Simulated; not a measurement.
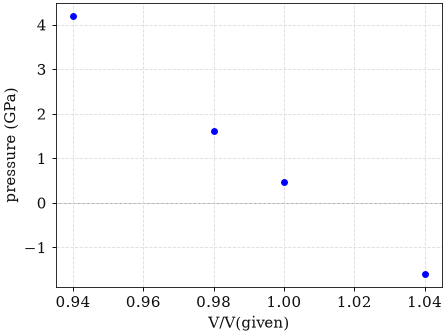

The picture above shows the pressure against V/V(given) for Sc, space group Fm-3m (No. 225).

The given structure:
```
CELL_PARAMETERS angstrom
0.00000 2.27050 2.27050
2.27050 0.00000 2.27050
2.27050 2.27050 0.00000
ATOMIC_POSITIONS crystal
Sc 0.00000 0.00000 0.00000
```

Method: periodic Kohn-Sham DFT of a crystal at fixed atoms, scaled to the stated factor times the given cell; pressure positive in compression. Level: PBEsol.

- method: all-electron PAW
- relativity: scalar
- k mesh: 12×12×12
- occupations: Fermi–Dirac
- smearing width: 0.03 eV
- nucleus: Gaussian

V(given) is 23.41 Å³/atom.

The point at V/V(given) 1.01 is left out of the plot. What does the calculation give there?

```
V/V(given)  pressure (GPa)
      1.01          -0.073
```

Timing: 5 timed runs behind this needed 1.8 to 2.6 s of wall time each (median 1.9 s), on one thread of Intel Xeon 6975P-C (Granite Rapids). The hosts were shared with other jobs. The program was a development build.
